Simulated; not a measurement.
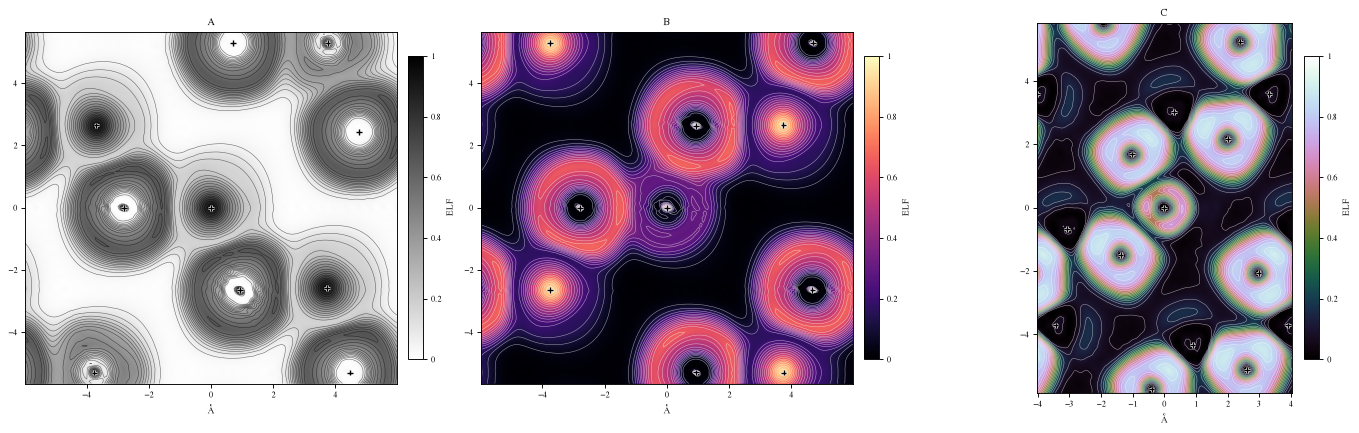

The electron localisation function of 3 systems, each on a plane through atoms (crosses mark nuclei in the plane).

Method: DFT PBEsol, scalar-relativistic, plane waves, PAW.

System 1: Cd15BiTe16 (cell with a defect), the (100) plane of the calculation cell. Spin-polarised.

```xyz
32
Lattice="6.4911 -6.4911 6.4911 -6.4911 6.4911 6.4911 -6.4911 -6.4911 -6.4911" Properties=species:S:1:pos:R:3 pbc="T T T"
Bi   -3.2455   -3.2455    0.0000
Cd    0.0414   -3.2790    3.2870
Cd    3.2455   -3.2455    6.4911
Cd   -0.0414   -6.4497    6.5246
Cd   -3.2790    0.0414    3.2870
Cd   -0.0414   -9.7701    3.2041
Cd   -3.2455   -3.2455    6.4911
Cd   -0.0414   -0.0414    6.4576
Cd   -3.2121   -6.5325    3.2870
Cd    0.0414   -3.2121    9.6952
Cd   -6.4497   -0.0414    6.5246
Cd   -3.2455    3.2455    6.4911
Cd   -3.2121    0.0414    9.6952
Cd   -6.5325   -3.2121    3.2870
Cd   -6.4497   -6.4497    6.4576
Cd   -9.7701   -0.0414    3.2041
Te   -7.9870    1.4959    4.7415
Te   -4.8655    1.6349    8.1017
Te    4.8562   -4.8655    4.8805
Te    1.4959   -7.9870    4.7415
Te   -1.4959   -1.4959    1.7496
Te   -4.8562   -4.8562    8.1111
Te   -1.6349   -4.8562    4.8711
Te   -4.8562   -8.1167   -1.6106
Te   -1.6349   -8.1167    1.6106
Te    1.6349   -4.8655    8.1017
Te   -4.8562   -1.6349    4.8711
Te   -8.1167   -4.8562   -1.6106
Te   -1.6349   -1.6349    8.1111
Te   -4.9952   -4.9952    1.7496
Te   -4.8655    4.8562    4.8805
Te   -8.1167   -1.6349    1.6106
```

System 2: Cd15GaTe16 (cell with a defect), the (011̄) plane of the calculation cell. Spin-polarised.

```cif
data_structure
_symmetry_space_group_name_H-M 'P 1'
_symmetry_Int_Tables_number 1
_cell_length_a 11.2429
_cell_length_b 11.2429
_cell_length_c 11.2429
_cell_angle_alpha 109.471
_cell_angle_beta 109.471
_cell_angle_gamma 109.471
_cell_volume 1093.99
loop_
_atom_site_label
_atom_site_type_symbol
_atom_site_fract_x
_atom_site_fract_y
_atom_site_fract_z
_atom_site_occupancy
Ga1 Ga 0.25000 0.25000 0.50000 1
Cd1 Cd 0.49965 0.25000 0.24946 1
Cd2 Cd 0.75000 0.25000 0.00000 1
Cd3 Cd 0.99946 0.49965 0.50000 1
Cd4 Cd 0.25000 0.49965 0.24946 1
Cd5 Cd 0.99946 0.25000 0.74965 1
Cd6 Cd 0.75000 0.75000 0.50000 1
Cd7 Cd 0.50054 0.50054 0.00019 1
Cd8 Cd 0.75019 0.50054 0.75054 1
Cd9 Cd 0.00035 0.74981 0.25035 1
Cd10 Cd 0.49965 0.99946 0.50000 1
Cd11 Cd 0.25000 0.75000 0.00000 1
Cd12 Cd 0.74981 0.00035 0.25035 1
Cd13 Cd 0.50054 0.75019 0.75054 1
Cd14 Cd 0.00035 0.00035 0.99981 1
Cd15 Cd 0.25000 0.99946 0.74965 1
Te1 Te 0.25000 0.00245 0.50000 1
Te2 Te 0.49951 0.00017 0.25017 1
Te3 Te 0.75065 0.00049 0.00065 1
Te4 Te 0.00245 0.25000 0.50000 1
Te5 Te 0.25000 0.25000 0.25245 1
Te6 Te 0.00017 0.00017 0.74951 1
Te7 Te 0.74935 0.49983 0.50000 1
Te8 Te 0.49983 0.25000 0.99935 1
Te9 Te 0.74935 0.25000 0.74983 1
Te10 Te 0.00017 0.49951 0.25017 1
Te11 Te 0.49983 0.74935 0.50000 1
Te12 Te 0.25000 0.49983 0.99935 1
Te13 Te 0.75065 0.75065 0.25049 1
Te14 Te 0.49755 0.49755 0.74755 1
Te15 Te 0.00049 0.75065 0.00065 1
Te16 Te 0.25000 0.74935 0.74983 1
```

System 3: TiAl17N18 (cell with a defect), the (101̄) plane of the calculation cell. Spin-polarised.

**Match each panel to its system.**

Panel A is system 1, Cd15BiTe16: the plane holds Bi, Cd and Te. Cd–Te (2.80 Å): the ELF is about 0.50 at the midpoint. Panel B is system 2, Cd15GaTe16: the plane holds Ga, Cd and Te. Ga–Te (2.78 Å): the ELF peaks at about 0.65 in the valence shell of Te, 1.3 Å from its nucleus, and is about 0.65 at the midpoint. Panel C is system 3, TiAl17N18: the plane holds Ti, Al and N. Al–N (1.89 Å): the ELF peaks at about 0.90 between the atoms.

Timing: 3 timed runs behind this (PBEsol relaxation; inputs of 32 to 36 atoms) took 27 s to 3.6 min of wall time each, on 8 threads of Arm Neoverse V1 or Arm Neoverse V2. Launch command: `dft run input.yaml --threads 8 --pin off --max-ram 16384MiB --backend cpu --events-out ev --progress --plain --runs-dir out`. The hosts were shared with other jobs. The program was a development build.
